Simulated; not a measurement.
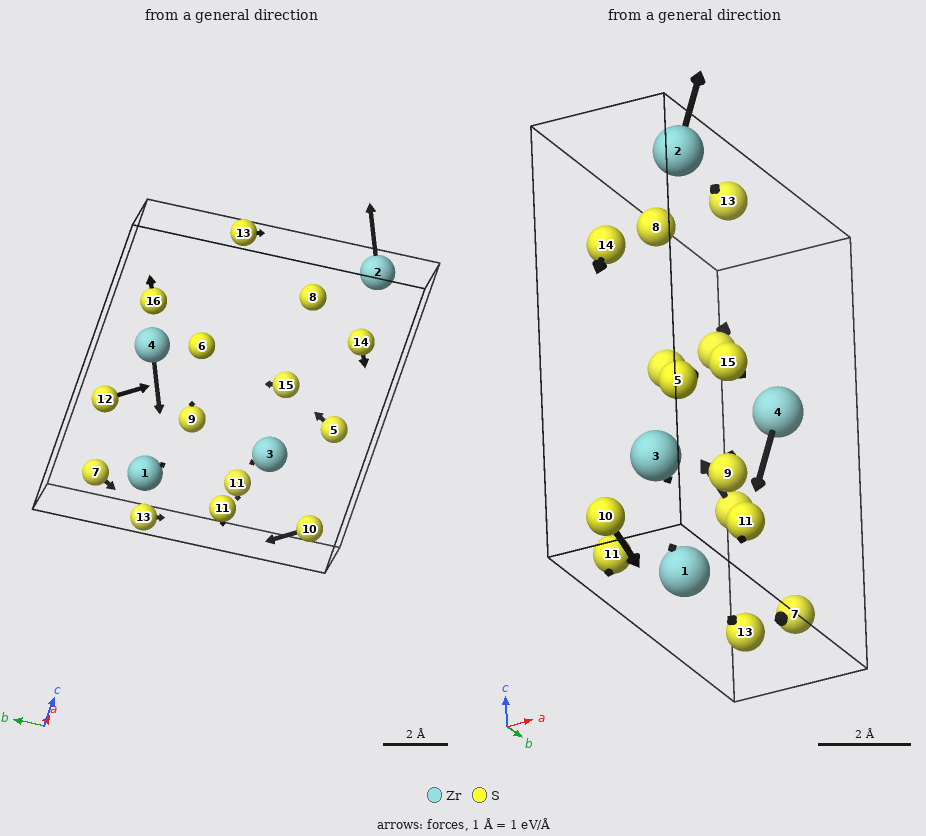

Structure drawing (spheres-only), viewed from two general directions. Lines trace the edges of the cell (the run's own, in a reduced setting). The arrows are the computed forces on the atoms.

System: ZrS₃. Computational set-up: DFT PBEsol, scalar-relativistic, plane waves, PAW, an energy cutoff of 420 eV, k-points about 0.30 Å⁻¹ apart, Gaussian smearing of 0.05 eV, no spin polarisation.

Could this be the end point of a relaxation?

No. The atoms still feel forces of up to about 1.7 eV/Å, far above a usual threshold of 0.01 to 0.03 eV/Å.

Identify the atom with the maximum force.

Zr2 and Zr4, about 1.7 eV/Å.

Origin of the cell: a structure listed in the Materials Project. The cell was then strained or its atoms displaced on purpose. It was run through an electronic-structure code as a DFT input.

Time and hardware: a run of the PBEsol single point behind this (16 atoms in its input) took 23 s (wall time) on 2 threads of Arm Neoverse V2, with a peak memory of 1 GiB. The host was shared with other jobs. The program was a development build.
